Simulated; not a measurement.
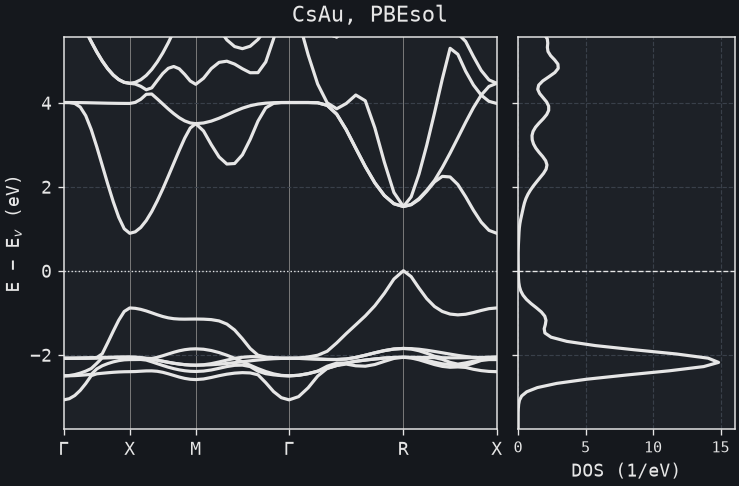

Band structure and density of states. Energies are counted from the top of the valence band. The DOS curve is built from the levels of the k mesh with Gaussians 0.55 eV wide, which also blur the band edges; ripples of that width can come from the mesh.

**Which Bravais lattice do the labels of the path belong to?**

A simple cubic lattice: the path Γ–X–M–Γ–R–X runs through the special points of its Brillouin zone.

This input was run:

```yaml
crystal:
  lattice:
    - [4.258, 0.0, 0.0]
    - [0.0, 4.258, 0.0]
    - [0.0, 0.0, 4.258]
  atoms:
    - { symbol: Au, position: [0.0, 0.0, 0.0] }
    - { symbol: Cs, position: [0.5, 0.5, 0.5] }
kpoints:
  mp_grid: { grid: [6, 6, 6] }
  band_path:
    path:
      - [0.0, 0.0, 0.0]
      - [0.0, 0.5, 0.0]
      - [0.5, 0.5, 0.0]
      - [0.0, 0.0, 0.0]
      - [0.5, 0.5, 0.5]
      - [0.0, 0.5, 0.0]
    npoints: 12
scf:
  occupations: { method: fermi_dirac, width: 0.05 }
hamiltonian:
  xc: pbesol
  pseudopotentials: { kind: all_electron, lapw: { basis_error: 0.001 } }
output:
  forces: true
  stress: true
  eigenvalues: true
```

System: CsCl-type CsAu, space group Pm-3m (No. 221), 2 atoms in the cell.

Level of theory: PBEsol, all-electron LAPW, no spin polarisation, no spin-orbit coupling, 6×6×6 k mesh.

**Metal, semiconductor or insulator, and what is the gap?**

A semiconductor. The gap along this path is 0.89 eV and indirect, from the valence-band top at R to the conduction-band bottom at X; the smallest direct gap is 1.53 eV, at R.

**How much do the top valence band and the lowest conduction band disperse along the path?**

The top valence band spans 2.1 eV and the lowest conduction band 3.1 eV.

**How many bands meet at the valence-band top?**

The top valence level at R is a single band, not degenerate (spin aside).

**What are the direct gaps at X, Γ and R?**

The direct gaps are 1.78 eV at X, 6.09 eV at Γ and 1.53 eV at R.

Spin-orbit coupling is left out, which matters for Au and Cs. LDA, GGA and most meta-GGA functionals understate gaps.

Time and hardware: the PBEsol band structure behind this (2 atoms in its input) took 19 s of wall time on one thread of Arm Neoverse N1, with a peak memory of 0.28 GiB. The command was `dft run input.yaml --threads 1 --pin off --max-ram 3072MiB --backend cpu --events-out ev --progress --plain --runs-dir out`. The host was shared, so the time is rough. The program was a development build.
